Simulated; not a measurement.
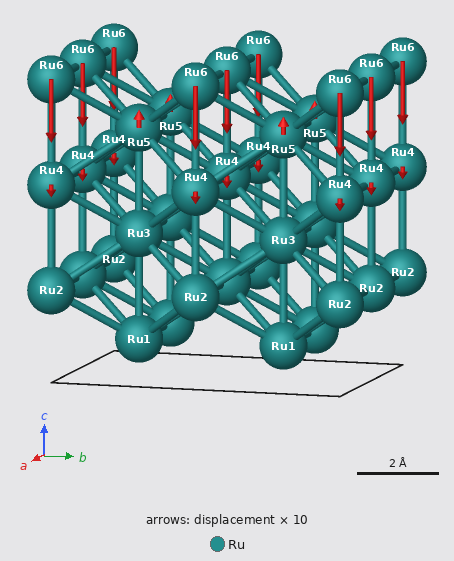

This is a constrained relaxation of a slab of composition Ru (cut from the Fm-3m phase). The starting structure is drawn; red arrows show the displacements, 10 times their true length.

Style: ball-and-stick. Shown: the 2 × 2 repeat of the cell, outlined in the plane, without the vacuum, slightly off an axis.

Case: clean slab, lower half held. The slab is the (1 1 0) face of Ru. 3 atoms are held fixed.

These are results of DFT PBEsol, scalar-relativistic, plane waves, PAW, not measurements.

Input file:
```yaml
crystal:
  lattice:
    - [2.6649775258, 0.0, 0.0]
    - [0.0, 3.7688473604, 0.0]
    - [0.0, 0.0, 23.6624438145]
  atoms:
    - { symbol: Ru, position: [0.5, 0.5, 0.3592190252] }
    - { symbol: Ru, position: [0.0, 0.0, 0.4155314151] }
    - { symbol: Ru, position: [0.5, 0.5, 0.471843805] }
    - { symbol: Ru, position: [0.0, 0.0, 0.528156195] }
    - { symbol: Ru, position: [0.5, 0.5, 0.5844685849] }
    - { symbol: Ru, position: [0.0, 0.0, 0.6407809748] }
basis:
  ecutwfc: 420
kpoints:
  mp_grid: { grid: [11, 8, 1] }
hamiltonian:
  xc: pbesol
scf:
  occupations: { method: gaussian, width: 0.1 }
output:
  forces: true
  eigenvalues: true
relax:
  adjacent_minimum: "off"
  f_tol: 0.03
  max_steps: 70
  constraints: [{ sites: [0, 1, 2] }]
efield:
  axis: 3
  dipole_correction: true
```

**What happened in the run?**

After 4 accepted moves (5 points after the start) the energy has fallen by 0.153 eV per cell of the calculation. The largest force component left free by the constraints goes from 1.6 to 0.021 eV/Å. 1 step only repeated the SCF at the same geometry. Ru6 moves most: 0.16 Å along the normal (−c). The cell doesn't change. Near-neighbour distances that change, for instance: Ru4–Ru6 2.665 → 2.536 Å, Ru5–Ru6 2.665 → 2.568 Å, Ru3–Ru5 2.665 → 2.711 Å, Ru4–Ru5 2.665 → 2.705 Å. The run took about 4 core-minutes on a shared host.
